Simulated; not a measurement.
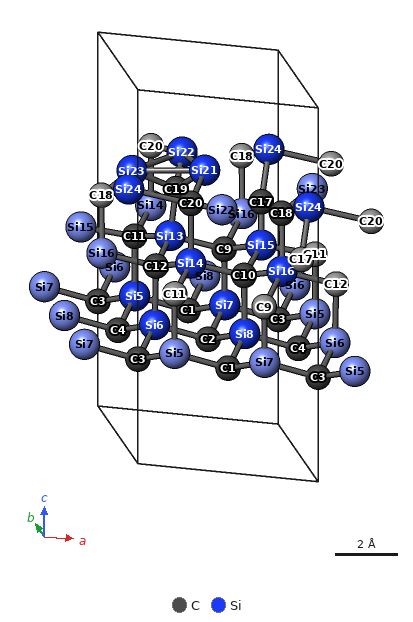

Figure 1. The input geometry (ball-and-stick view of the cell of the calculation, with the vacuum cut short, seen slightly off an axis; neighbours outside the cell are drawn fainter; atoms are numbered from 1 in the order of the input). An atom can appear more than once, as a periodic image.

# Geometry relaxation of SiC (part 1 of 3)

The run: geometry relaxation of SiC (slab, 24 atoms in the cell). Method and program: DFT r2SCAN, scalar-relativistic, plane waves, PAW, no spin polarisation.

The structure derives from an entry of the Crystallography Open Database. The input holds or restrains some coordinates. It belongs to a series of runs on one base structure; here: upper atoms moved at random (sigma 0.25 Å), then relaxed. Figures and captions count atoms from 1; the log counts them from 0 in places.

Input file:
```yaml
crystal:
  lattice:
    - [6.1607243521, 0.0, 0.0]
    - [-3.0803621761, 5.3353437946, 0.0]
    - [0.0, 0.0, 20.6589866657]
  atoms:
    - { symbol: C, position: [0.5, 0.0, 0.3630381355] }
    - { symbol: C, position: [0.5, 0.5, 0.3630381355] }
    - { symbol: C, position: [0.0, 0.0, 0.3630381355] }
    - { symbol: C, position: [0.0, 0.5, 0.3630381355] }
    - { symbol: Si, position: [0.1666666667, 0.8333333333, 0.3934741054] }
    - { symbol: Si, position: [0.1666666667, 0.3333333333, 0.3934741054] }
    - { symbol: Si, position: [0.6666666667, 0.8333333333, 0.3934741054] }
    - { symbol: Si, position: [0.6666666667, 0.3333333333, 0.3934741054] }
    - { symbol: C, position: [0.6617726653, 0.8258976994, 0.4863119907] }
    - { symbol: C, position: [0.6625762028, 0.3328245692, 0.4897638061] }
    - { symbol: C, position: [0.1658360673, 0.8291052734, 0.492452994] }
    - { symbol: C, position: [0.1733591376, 0.3288308732, 0.4910548765] }
    - { symbol: Si, position: [0.3264227502, 0.6653088718, 0.5140915518] }
    - { symbol: Si, position: [0.3296683912, 0.1653136026, 0.5161783572] }
    - { symbol: Si, position: [0.833339387, 0.6733774725, 0.5127925366] }
    - { symbol: Si, position: [0.8377258534, 0.1695026657, 0.5175497957] }
    - { symbol: C, position: [0.8474349581, 0.7331898497, 0.5791080505] }
    - { symbol: C, position: [0.8485354839, 0.2297717389, 0.6082110252] }
    - { symbol: C, position: [0.3646793841, 0.6890195162, 0.5907718005] }
    - { symbol: C, position: [0.3309012248, 0.1636219595, 0.615504906] }
    - { symbol: Si, position: [0.4873974037, 0.5279353003, 0.640381395] }
    - { symbol: Si, position: [0.4485194189, -0.0835818654, 0.6320776294] }
    - { symbol: Si, position: [0.0723452673, 0.4720899345, 0.6327222202] }
    - { symbol: Si, position: [-0.0522567331, -0.0048525758, 0.6440294304] }
basis:
  ecutwfc: 500
kpoints:
  mp_grid: { grid: [5, 5, 1] }
hamiltonian:
  xc: r2scan
scf:
  occupations: { method: gaussian, width: 0.05 }
output:
  forces: true
  eigenvalues: true
  write_density: true
  write_potential: true
  elf: true
  volumetric_format: npy
relax:
  adjacent_minimum: "off"
  f_tol: 0.02
  max_steps: 90
  constraints: [{ sites: [0, 1, 2, 3, 4, 5, 6, 7] }]
efield:
  axis: 3
  dipole_correction: true
  ramp_width: 0.04
```

Hardware: 4 threads of Arm Neoverse V2, 24 GiB of memory available, shared host.

Launched with:
```bash
dft run input.yaml --threads 4 --pin off --max-ram 10240MiB --backend cpu --events-out ev --progress --plain --runs-dir out
```

Log:
```
Engine: dft, aarch64-unknown-linux-gnu
Pseudopotentials: kind: paw
Pseudopotential: C, paw, valence charge 4, recommended cutoff 500 eV (meta_gga), C.paw
Pseudopotential: Si, paw, valence charge 4, recommended cutoff 500 eV (meta_gga), Si.paw
Functional definition: r2SCAN
  parameter k0 = 0.174
  parameter k1 = 0.065
  parameter a1 = 4.9479
  exchange = r2scan_x(k0 = k0, k1 = k1, a1 = a1)
  correlation = r2scan_c
Crystal: 24 atoms, lattice volume = 679.052 Å³
Basis set: ecut = 500 eV, 17271 PW (Γ), exchange–correlation on 180×180×640 points (64 copies of the dense FFT grid, shifted against one another)
Bands: 72, of which v1, the nominal top of the filled ones, is band 48 counted from 1 (47 counted from 0)
Symmetry: 1 space group operations
Space group: P1 (ITA 1), of the structure as read, at distance tolerance 8.8e-5 Å
k-points: 13 of 25 (time reversal used)
Non-local potential: C, projectors of the file, l = 0: 2, l = 1: 2, l = 2: 1
Non-local potential: Si, projectors of the file, l = 0: 2, l = 1: 2, l = 2: 2
PAW form: soft (Blöchl's): semilocal exchange-correlation on the pseudo side does not see the compensation charge
PAW frozen core: C, regenerated for the run's functional (the file was generated under x = pbe(κ = 0.804, μ = 0.2195149727645171), c = pbe(β = 0.06672455060314922))
PAW frozen core: Si, regenerated for the run's functional (the file was generated under x = pbe(κ = 0.804, μ = 0.2195149727645171), c = pbe(β = 0.06672455060314922))
PAW one-centre angular grid: C, 302 points (default); XC on 239 of its mesh's 2573 points in the sphere
PAW one-centre angular grid: Si, 302 points (default); XC on 160 Gauss nodes
Initial density: superposition of atomic densities (neutral atoms: chi_scale 0, normalization atom), corrected by the library's trained network
Initial wavefunctions: pseudopotential atomic-orbital guess
Functional: x = r2scan, c = r2scan; τ floored in thin density (d = 2e-4 eV/Å³)
SCF iter   1: F=—  HF=-10664.005346 eV  |F-HF|=—  |Δ(HF+E_count)|=         —  Δρ=1.02e-2  dr2=2.35e0  dr2_τ=2.27e0  ethr=1.77e-3  p=0.438 e·Å  D=1.17e-1 V/Å  ΔV_dip=-2.41 eV  dr2_dipole=3.95e-1  V_vac-E_F(+/−)=4.79/7.20 eV  ⟨swp⟩=10.5  Hψ=6243  notcnv=0  defer=164
efield: sawtooth ramp at fractional position 0.9835 (placed from the atoms, in the widest stretch of the axis that holds none; the zero of the levels goes with the place), width 0.0400; the density the first Hamiltonian is built on has a dipole p = 0.438 e·Å; the dipole correction subtracts the counter field D = 1.17e-1 V/Å, which shifts the + side's vacuum level by -2.41 eV against the − side's; the planar-averaged density in the ramp window peaks in size at 8.4e-5 e/Å³
preconditioner: auto → LDOS  [metal: Δε(μ)=0.019 eV  Ē_g=11.094 eV  σ=0.050 eV  W_gap=0.21  n_scr=78 (ndim 8)  ℏωp=14.0 eV  f_vac=0.542  D(μ)=17.87/eV (n_scr^D=122)  β→1.0]
SCF iter   2: F=—  HF=-10664.288337 eV  |F-HF|=—  |Δ(HF+E_count)|=   2.83e-1  Δρ=5.19e-3  dr2=1.49e0  dr2_τ=4.27e-2  ethr=1.77e-3  p=0.330 e·Å  D=8.80e-2 V/Å  ΔV_dip=-1.82 eV  dr2_dipole=7.03e-1  V_vac-E_F(+/−)=4.86/6.67 eV  ⟨swp⟩=3.0  Hψ=1776  notcnv=0  defer=239
SCF iter   3: F=—  HF=-10664.274277 eV  |F-HF|=—  |Δ(HF+E_count)|=   1.41e-2  Δρ=2.47e-3  dr2=1.14e-1  dr2_τ=1.74e-3  ethr=1.56e-3  p=0.308 e·Å  D=8.20e-2 V/Å  ΔV_dip=-1.69 eV  dr2_dipole=1.29e-2  V_vac-E_F(+/−)=4.97/6.66 eV  ⟨swp⟩=1.1  Hψ=698  notcnv=0  defer=239
SCF iter   4: F=—  HF=-10664.273360 eV  |F-HF|=—  |Δ(HF+E_count)|=   9.16e-4  Δρ=8.99e-4  dr2=1.49e-2  dr2_τ=7.66e-4  ethr=1.19e-4  p=0.292 e·Å  D=7.77e-2 V/Å  ΔV_dip=-1.61 eV  dr2_dipole=1.14e-3  V_vac-E_F(+/−)=4.99/6.59 eV  ⟨swp⟩=2.2  Hψ=957  notcnv=0  defer=239
SCF iter   5: F=—  HF=-10664.273636 eV  |F-HF|=—  |Δ(HF+E_count)|=   2.76e-4  Δρ=4.62e-4  dr2=2.68e-3  dr2_τ=8.00e-5  ethr=1.55e-5  p=0.283 e·Å  D=7.54e-2 V/Å  ΔV_dip=-1.56 eV  dr2_dipole=2.33e-6  V_vac-E_F(+/−)=5.01/6.56 eV  ⟨swp⟩=2.0  Hψ=1251  notcnv=0  defer=239
SCF iter   6: F=—  HF=-10664.273580 eV  |F-HF|=—  |Δ(HF+E_count)|=   5.58e-5  Δρ=1.95e-4  dr2=5.40e-4  dr2_τ=1.21e-5  ethr=2.79e-6  p=0.280 e·Å  D=7.46e-2 V/Å  ΔV_dip=-1.54 eV  dr2_dipole=6.52e-6  V_vac-E_F(+/−)=5.01/6.55 eV  ⟨swp⟩=2.3  Hψ=1454  notcnv=0  defer=239
SCF iter   7: F=—  HF=-10664.273570 eV  |F-HF|=—  |Δ(HF+E_count)|=   1.04e-5  Δρ=1.18e-4  dr2=2.88e-4  dr2_τ=3.03e-6  ethr=5.62e-7  p=0.280 e·Å  D=7.45e-2 V/Å  ΔV_dip=-1.54 eV  dr2_dipole=4.83e-5  V_vac-E_F(+/−)=5.01/6.55 eV  ⟨swp⟩=2.8  Hψ=1261  notcnv=0  defer=239
SCF iter   8: F=—  HF=-10664.273559 eV  |F-HF|=—  |Δ(HF+E_count)|=   1.05e-5  Δρ=5.20e-5  dr2=4.56e-5  dr2_τ=1.07e-6  ethr=3.00e-7  p=0.280 e·Å  D=7.46e-2 V/Å  ΔV_dip=-1.54 eV  dr2_dipole=4.18e-6  V_vac-E_F(+/−)=5.01/6.55 eV  ⟨swp⟩=2.0  Hψ=1135  notcnv=0  defer=239
SCF iter   9: F=—  HF=-10664.273560 eV  |F-HF|=—  |Δ(HF+E_count)|=   1.51e-7  Δρ=3.16e-5  dr2=1.48e-5  dr2_τ=1.66e-7  ethr=1.04e-8  p=0.280 e·Å  D=7.46e-2 V/Å  ΔV_dip=-1.54 eV  dr2_dipole=1.34e-8  V_vac-E_F(+/−)=5.01/6.55 eV  ⟨swp⟩=36.4  Hψ=13283  notcnv=0
SCF iter  10: F=-10664.273555 eV  HF=-10664.273559 eV  |F-HF|=3.88e-6  |Δ(HF+E_count)|=   4.06e-7  Δρ=1.72e-5  dr2=4.72e-6  dr2_τ=3.00e-8  ethr=1.04e-8  p=0.280 e·Å  D=7.47e-2 V/Å  ΔV_dip=-1.54 eV  dr2_dipole=6.85e-7  V_vac-E_F(+/−)=5.01/6.55 eV  ⟨swp⟩=17.3  Hψ=8965  notcnv=0
SCF 1 converged in 10 iterations: F = -10664.273555 eV  dr2 = 4.72e-6
  greatest PAW one-centre occupation: 0.749 electrons in one spin orbital (limit 2), on the C atom at site 18 (counted from 0), in its partial waves of l = 0
relax step   1: F+E_penalty+E_count = -10664.27355521 eV  Δ(F+E_penalty+E_count) = +0.000e0 eV  max|allowed force component| = 2.587e1 eV/Å  Δτ_max = 0.0000 Å  (10 SCF iters, dr2 threshold 1.00e-5 eV, accepted)
Initial density: handed on by an earlier stage of this run
Initial wavefunctions: those handed on with the density
iter 1 solved again at ethr=2.12e-3 eV; its pass at ethr=3.10e-3 eV (dr2=2.04e0 eV) is discarded
SCF iter   1: F=—  HF=-10671.793183 eV  |F-HF|=—  |Δ(HF+E_count)|=         —  Δρ=1.54e-2  dr2=2.04e0  dr2_τ=7.61e-1  ethr=2.12e-3  p=0.280 e·Å  D=7.47e-2 V/Å  ΔV_dip=-1.54 eV  dr2_dipole=2.39e-2  V_vac-E_F(+/−)=4.99/6.53 eV  ⟨swp⟩=1.0  Hψ=4015  notcnv=0  defer=196
efield: sawtooth ramp at fractional position 0.9835 (handed on by an earlier solve), width 0.0400; the density the first Hamiltonian is built on has a dipole p = 0.280 e·Å; the dipole correction subtracts the counter field D = 7.47e-2 V/Å, which shifts the + side's vacuum level by -1.54 eV against the − side's; the planar-averaged density in the ramp window peaks in size at 1.1e-7 e/Å³
preconditioner: auto → LDOS  [metal: Δε(μ)=0.008 eV  Ē_g=11.030 eV  σ=0.050 eV  W_gap=0.09  n_scr=78 (ndim 8)  ℏωp=14.0 eV  f_vac=0.538  D(μ)=18.57/eV (n_scr^D=122)  β→1.0]
SCF iter   2: F=—  HF=-10671.476332 eV  |F-HF|=—  |Δ(HF+E_count)|=   3.17e-1  Δρ=6.67e-3  dr2=5.47e-1  dr2_τ=2.41e-2  ethr=2.12e-3  p=0.291 e·Å  D=7.74e-2 V/Å  ΔV_dip=-1.60 eV  dr2_dipole=5.18e-2  V_vac-E_F(+/−)=4.93/6.53 eV  ⟨swp⟩=3.0  Hψ=1442  notcnv=0  defer=196
SCF iter   3: F=—  HF=-10671.390393 eV  |F-HF|=—  |Δ(HF+E_count)|=   8.59e-2  Δρ=2.57e-3  dr2=8.78e-2  dr2_τ=2.43e-3  ethr=5.70e-4  p=0.283 e·Å  D=7.55e-2 V/Å  ΔV_dip=-1.56 eV  dr2_dipole=7.41e-3  V_vac-E_F(+/−)=4.98/6.54 eV  ⟨swp⟩=3.1  Hψ=1441  notcnv=0  defer=220
SCF iter   4: F=—  HF=-10671.383171 eV  |F-HF|=—  |Δ(HF+E_count)|=   7.22e-3  Δρ=1.28e-3  dr2=1.83e-2  dr2_τ=2.76e-4  ethr=9.14e-5  p=0.278 e·Å  D=7.42e-2 V/Å  ΔV_dip=-1.53 eV  dr2_dipole=3.45e-6  V_vac-E_F(+/−)=5.00/6.54 eV  ⟨swp⟩=2.0  Hψ=1436  notcnv=0  defer=231
SCF iter   5: F=—  HF=-10671.382501 eV  |F-HF|=—  |Δ(HF+E_count)|=   6.70e-4  Δρ=3.92e-4  dr2=2.25e-3  dr2_τ=8.16e-5  ethr=1.91e-5  p=0.277 e·Å  D=7.38e-2 V/Å  ΔV_dip=-1.52 eV  dr2_dipole=1.86e-4  V_vac-E_F(+/−)=5.02/6.54 eV  ⟨swp⟩=2.2  Hψ=1257  notcnv=0  defer=231
SCF iter   6: F=—  HF=-10671.382600 eV  |F-HF|=—  |Δ(HF+E_count)|=   9.88e-5  Δρ=2.30e-4  dr2=5.65e-4  dr2_τ=6.56e-6  ethr=2.34e-6  p=0.277 e·Å  D=7.37e-2 V/Å  ΔV_dip=-1.52 eV  dr2_dipole=4.57e-7  V_vac-E_F(+/−)=5.02/6.54 eV  ⟨swp⟩=2.0  Hψ=1254  notcnv=0  defer=231
SCF iter   7: F=—  HF=-10671.382672 eV  |F-HF|=—  |Δ(HF+E_count)|=   7.24e-5  Δρ=1.36e-4  dr2=2.81e-4  dr2_τ=8.64e-7  ethr=5.88e-7  p=0.277 e·Å  D=7.38e-2 V/Å  ΔV_dip=-1.52 eV  dr2_dipole=5.05e-5  V_vac-E_F(+/−)=5.02/6.54 eV  ⟨swp⟩=2.4  Hψ=1238  notcnv=0  defer=231
SCF iter   8: F=—  HF=-10671.382676 eV  |F-HF|=—  |Δ(HF+E_count)|=   3.79e-6  Δρ=8.52e-5  dr2=1.19e-4  dr2_τ=5.94e-7  ethr=2.93e-7  p=0.277 e·Å  D=7.38e-2 V/Å  ΔV_dip=-1.52 eV  dr2_dipole=1.78e-5  V_vac-E_F(+/−)=5.02/6.54 eV  ⟨swp⟩=1.2  Hψ=708  notcnv=0  defer=231
SCF iter   9: F=-10671.382671 eV  HF=-10671.382678 eV  |F-HF|=6.81e-6  |Δ(HF+E_count)|=   2.11e-6  Δρ=2.72e-5  dr2=1.16e-5  dr2_τ=2.33e-7  ethr=1.04e-7  p=0.277 e·Å  D=7.38e-2 V/Å  ΔV_dip=-1.52 eV  dr2_dipole=6.31e-7  V_vac-E_F(+/−)=5.02/6.54 eV  ⟨swp⟩=30.1  Hψ=12432  notcnv=0
SCF 2 converged in 9 iterations: F = -10671.382671 eV  dr2 = 1.16e-5
  greatest PAW one-centre occupation: 0.717 electrons in one spin orbital (limit 2), on the C atom at site 18 (counted from 0), in its partial waves of l = 0
relax step   2: F+E_penalty+E_count = -10671.38267107 eV  Δ(F+E_penalty+E_count) = -7.109e0 eV  max|allowed force component| = 1.251e1 eV/Å  Δτ_max = 0.1983 Å  (9 SCF iters, dr2 threshold 1.00e-4 eV, accepted)
[... from here on the SCF iterations and repeated set-up lines of each step are left out, up to the last step ...]
SCF 3 converged in 8 iterations: F = -10675.700316 eV  dr2 = 9.21e-5
relax step   3: F+E_penalty+E_count = -10675.70031581 eV  Δ(F+E_penalty+E_count) = -4.318e0 eV  max|allowed force component| = 5.265e0 eV/Å  Δτ_max = 0.1946 Å  (8 SCF iters, dr2 threshold 1.00e-4 eV, accepted)
SCF 4 converged in 9 iterations: F = -10677.658111 eV  dr2 = 2.15e-5
relax step   4: F+E_penalty+E_count = -10677.65811146 eV  Δ(F+E_penalty+E_count) = -1.958e0 eV  max|allowed force component| = 1.782e0 eV/Å  Δτ_max = 0.1985 Å  (9 SCF iters, dr2 threshold 1.00e-4 eV, accepted)
SCF 5 converged in 8 iterations: F = -10678.527417 eV  dr2 = 6.73e-5
relax step   5: F+E_penalty+E_count = -10678.52741715 eV  Δ(F+E_penalty+E_count) = -8.693e-1 eV  max|allowed force component| = 7.216e-1 eV/Å  Δτ_max = 0.2000 Å  (8 SCF iters, dr2 threshold 1.00e-4 eV, accepted)
SCF 6 converged in 7 iterations: F = -10678.577996 eV  dr2 = 2.83e-5
relax step   6: F+E_penalty+E_count = -10678.57799603 eV  Δ(F+E_penalty+E_count) = -5.058e-2 eV  max|allowed force component| = 4.133e-1 eV/Å  Δτ_max = 0.2000 Å  (7 SCF iters, dr2 threshold 5.97e-5 eV, accepted)
SCF 7 converged in 11 iterations: F = -10678.591226 eV  dr2 = 3.34e-6
relax step   7: F+E_penalty+E_count = -10678.59122561 eV  Δ(F+E_penalty+E_count) = -1.323e-2 eV  max|allowed force component| = 5.058e-1 eV/Å  Δτ_max = 0.1719 Å  (11 SCF iters, dr2 threshold 2.80e-5 eV, accepted)
SCF 8 converged in 6 iterations: F = -10678.624072 eV  dr2 = 9.98e-6
relax step   8: F+E_penalty+E_count = -10678.62407165 eV  Δ(F+E_penalty+E_count) = -3.285e-2 eV  max|allowed force component| = 2.348e-1 eV/Å  Δτ_max = 0.0886 Å  (6 SCF iters, dr2 threshold 8.39e-5 eV, accepted)
SCF 9 converged in 6 iterations: F = -10678.640924 eV  dr2 = 9.85e-6
relax step   9: F+E_penalty+E_count = -10678.64092420 eV  Δ(F+E_penalty+E_count) = -1.685e-2 eV  max|allowed force component| = 2.551e-2 eV/Å  Δτ_max = 0.0663 Å  (6 SCF iters, dr2 threshold 1.19e-5 eV, accepted)
SCF iter   1: F=—  HF=-10678.641385 eV  |F-HF|=—  |Δ(HF+E_count)|=         —  Δρ=3.34e-4  dr2=1.12e-3  dr2_τ=5.77e-4  ethr=1.88e-5  p=0.469 e·Å  D=1.25e-1 V/Å  ΔV_dip=-2.58 eV  dr2_dipole=1.99e-5  V_vac-E_F(+/−)=4.25/6.84 eV  ⟨swp⟩=2.0  Hψ=1813  notcnv=0  defer=215
efield: sawtooth ramp at fractional position 0.9835 (handed on by an earlier solve), width 0.0400; the density the first Hamiltonian is built on has a dipole p = 0.469 e·Å; the dipole correction subtracts the counter field D = 1.25e-1 V/Å, which shifts the + side's vacuum level by -2.58 eV against the − side's; the planar-averaged density in the ramp window peaks in size at 4.0e-7 e/Å³
preconditioner: auto → LDOS  [insulator: Δε(μ)=0.074 eV  Ē_g=11.219 eV  σ=0.050 eV  W_gap=0.69  n_scr=78 (ndim 8)  ℏωp=14.0 eV  f_vac=0.540  D(μ)=5.77/eV (n_scr^D=26)  ε∞_Penn≈2.5  β→1.0]
SCF iter   2: F=—  HF=-10678.641476 eV  |F-HF|=—  |Δ(HF+E_count)|=   9.08e-5  Δρ=2.62e-4  dr2=1.57e-3  dr2_τ=1.73e-5  ethr=1.17e-6  p=0.469 e·Å  D=1.25e-1 V/Å  ΔV_dip=-2.58 eV  dr2_dipole=1.91e-4  V_vac-E_F(+/−)=4.25/6.83 eV  ⟨swp⟩=2.1  Hψ=1659  notcnv=0  defer=215
SCF iter   3: F=—  HF=-10678.641320 eV  |F-HF|=—  |Δ(HF+E_count)|=   1.56e-4  Δρ=1.36e-4  dr2=1.45e-3  dr2_τ=6.12e-6  ethr=1.17e-6  p=0.470 e·Å  D=1.25e-1 V/Å  ΔV_dip=-2.59 eV  dr2_dipole=7.17e-4  V_vac-E_F(+/−)=4.25/6.84 eV  ⟨swp⟩=2.0  Hψ=1144  notcnv=0  defer=215
SCF iter   4: F=—  HF=-10678.641298 eV  |F-HF|=—  |Δ(HF+E_count)|=   2.21e-5  Δρ=7.31e-5  dr2=1.53e-4  dr2_τ=1.79e-6  ethr=1.17e-6  p=0.469 e·Å  D=1.25e-1 V/Å  ΔV_dip=-2.58 eV  dr2_dipole=2.80e-5  V_vac-E_F(+/−)=4.25/6.83 eV  ⟨swp⟩=1.0  Hψ=721  notcnv=0  defer=215
SCF iter   5: F=—  HF=-10678.641284 eV  |F-HF|=—  |Δ(HF+E_count)|=   1.41e-5  Δρ=2.71e-5  dr2=2.32e-5  dr2_τ=4.64e-8  ethr=1.59e-7  p=0.469 e·Å  D=1.25e-1 V/Å  ΔV_dip=-2.58 eV  dr2_dipole=5.11e-6  V_vac-E_F(+/−)=4.25/6.83 eV  ⟨swp⟩=2.2  Hψ=1066  notcnv=0  defer=215
SCF iter   6: F=—  HF=-10678.641151 eV  |F-HF|=—  |Δ(HF+E_count)|=   1.33e-4  Δρ=6.05e-6  dr2=7.49e-7  dr2_τ=5.70e-9  ethr=2.42e-8  p=0.469 e·Å  D=1.25e-1 V/Å  ΔV_dip=-2.58 eV  dr2_dipole=3.90e-8  V_vac-E_F(+/−)=4.25/6.83 eV  ⟨swp⟩=1.9  Hψ=1219  notcnv=0  defer=215
SCF iter   7: F=-10678.641151 eV  HF=-10678.641151 eV  |F-HF|=7.36e-8  |Δ(HF+E_count)|=   7.93e-8  Δρ=1.41e-6  dr2=6.63e-8  dr2_τ=7.05e-10  ethr=1.04e-10  p=0.469 e·Å  D=1.25e-1 V/Å  ΔV_dip=-2.58 eV  dr2_dipole=3.33e-8  V_vac-E_F(+/−)=4.25/6.83 eV  ⟨swp⟩=20.8  Hψ=9926  notcnv=0
SCF 10 converged in 7 iterations: F = -10678.641151 eV  dr2 = 6.63e-8
relax step  10: F+E_penalty+E_count = -10678.64115088 eV  Δ(F+E_penalty+E_count) = -2.267e-4 eV  max|allowed force component| = 3.786e-3 eV/Å  Δτ_max = 0.0054 Å  (7 SCF iters, accepted)
iter 1 solved again at ethr=6.78e-11 eV; its pass at ethr=3.10e-3 eV (dr2=6.51e-8 eV) is discarded
```

The r2SCAN relaxation behind this (24 atoms in its input) needed 9 min on 4 threads of Arm Neoverse V2. The machine was shared, so the time is rough. The program was a development build.
